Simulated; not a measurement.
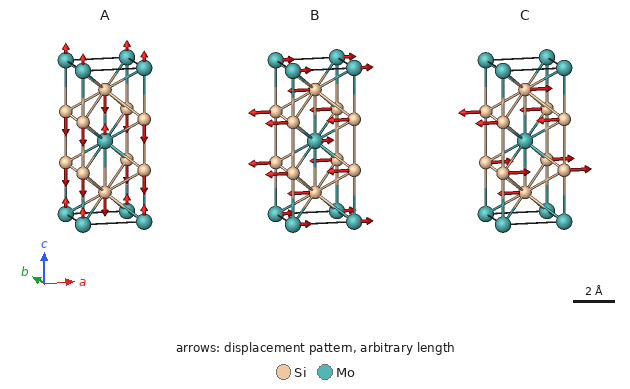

Modes of crystalline Si$_{2}$Mo relaxed at 11 GPa, space group I4/mmm (No. 139), at the zone centre (one member of each degenerate set). Displacements are drawn as red arrows; their common scale and sign are arbitrary. The picture is a ball-and-stick view of the conventional cell (2 times the calculation's cell), seen slightly off an axis. Lengths and directions refer to the drawn axes.

Method: DFT PBE, scalar-relativistic, plane waves, PAW.

The frequencies depend somewhat on the k-mesh and the smearing.

Q: Which are infrared-active and which Raman-active?

A: A is A₂u, infrared-active by symmetry (339 cm⁻¹). B is E_u, infrared-active by symmetry (294 cm⁻¹). C is E_g, Raman-active by symmetry (351 cm⁻¹). The crystal has a centre of inversion, so no mode is both. In a metal the free carriers screen the infrared response.

Time and hardware: the PBE phonon run behind this needed 3.4 min of wall time on one thread of Intel Xeon Platinum 8488C (Sapphire Rapids), with a peak memory of 1.8 GiB. The host was shared with other jobs. The program was a development build.
